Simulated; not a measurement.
MoSe$_{2}$

The calculation's input:

```
crystal:
  lattice:
    - [3.3184930211, 0.0, 0.0]
    - [-1.6592465106, 2.8738992586, 0.0]
    - [0.0, 0.0, 11.9452474788]
  atoms:
    - { symbol: Mo, position: [0.3333333333, 0.6666666667, 0.25] }
    - { symbol: Mo, position: [0.6666666667, 0.3333333333, 0.75] }
    - { symbol: Se, position: [0.3333333333, 0.6666666667, 0.6133208416] }
    - { symbol: Se, position: [0.6666666667, 0.3333333333, 0.1133208416] }
    - { symbol: Se, position: [0.3333333333, 0.6666666667, 0.8866791584] }
    - { symbol: Se, position: [0.6666666667, 0.3333333333, 0.3866791584] }
basis:
  ecutwfc: 420
kpoints:
  mp_grid: { grid: [15, 15, 4] }
hamiltonian:
  xc: lda
  pseudopotentials: { kind: paw, paw: { folder: soft_1 } }
  dispersion: d3bj
scf:
  occupations: { method: gaussian, width: 0.05 }
output:
  forces: true
  stress: true
  eigenvalues: true
  write_density: true
  write_potential: true
  elf: true
  volumetric_format: npy
```

Launched as:

```sh
dft run input.yaml --threads 2 --pin off --max-ram 4096MiB --backend cpu --events-out ev --progress --plain --runs-dir out
```

Below, planes, directions and counts refer to the conventional cell (a = 3.32 Å, b = 3.32 Å, c = 11.95 Å, α = 90.00°, β = 90.00°, γ = 120.00°).

Space group P6₃/mmc; computed pressure about −6 GPa in this cell; computed without spin polarisation; PAW files of the earlier set (soft_1).

All numbers below come from DFT LDA+D3(BJ), scalar-relativistic, plane waves, PAW.

The density is the valence pseudo-density of a PAW calculation; it isn't the true density close to the nuclei.

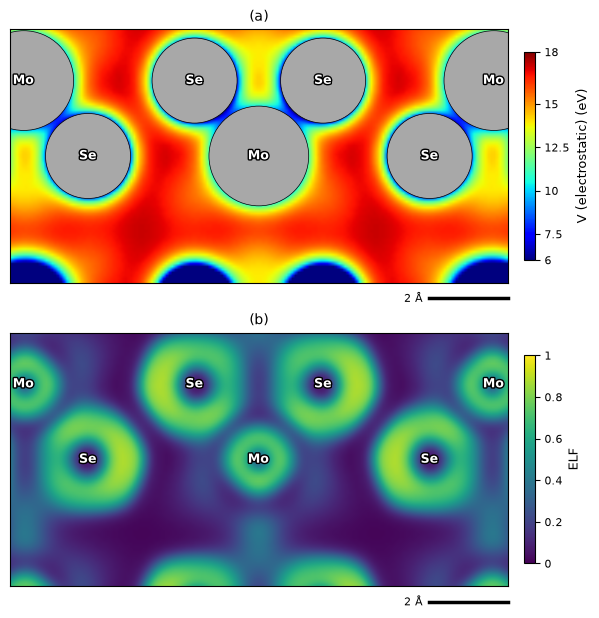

Figure 1. (a) electrostatic potential (local pseudopotential plus Hartree) felt by an electron; (b) ELF on the (110) plane of the conventional cell. Grey discs cover the atomic cores in the potential map.

### Describe what can be read from this map.

- The section cuts through Mo and Se sites.
- Mo–Se (2.52 Å): the ELF is about 0.50 at the midpoint.
- The features right at Mo lie inside the PAW spheres, where the map follows smoothed inner orbitals and isn't to be read closely.
- Outside the cores the potential energy rises away from the atoms and is highest about 2.3 Å from the nearest atoms; its zero is arbitrary.

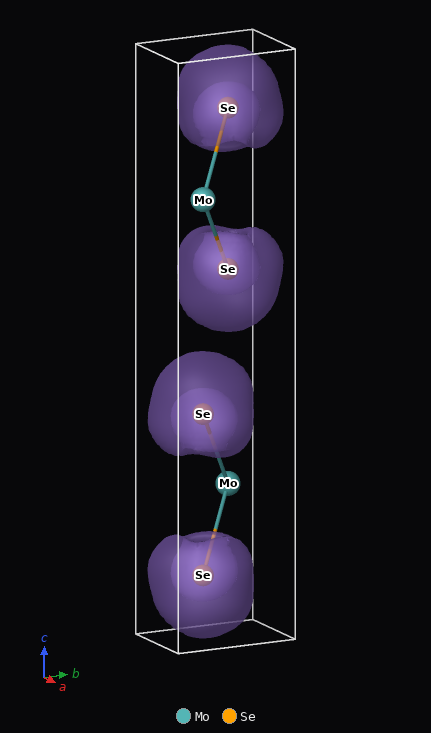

Figure 2. Isosurface of the ELF at 0.7 (purple), seen slightly off an axis. Core shells and regions of very low density are left out. Sticks mark near contacts.

### Where are the electrons localised?

The ELF exceeds this value in four regions wrapped around Se (the valence shell of each), counted in one cell of 6 atoms. Any copies at cell faces, edges or corners count once.

### Metal or insulator at this level of theory?

It is gapped, with a Kohn–Sham gap of 0.42 eV on the k-point mesh, an upper bound to the gap of this method.

Time and hardware: the LDA+D3(BJ) single point behind this (6 atoms in its input) took 34 s of wall time on 2 threads of Arm Neoverse N1, with a peak memory of 0.61 GiB. The host was shared with other jobs. The program was a development build.
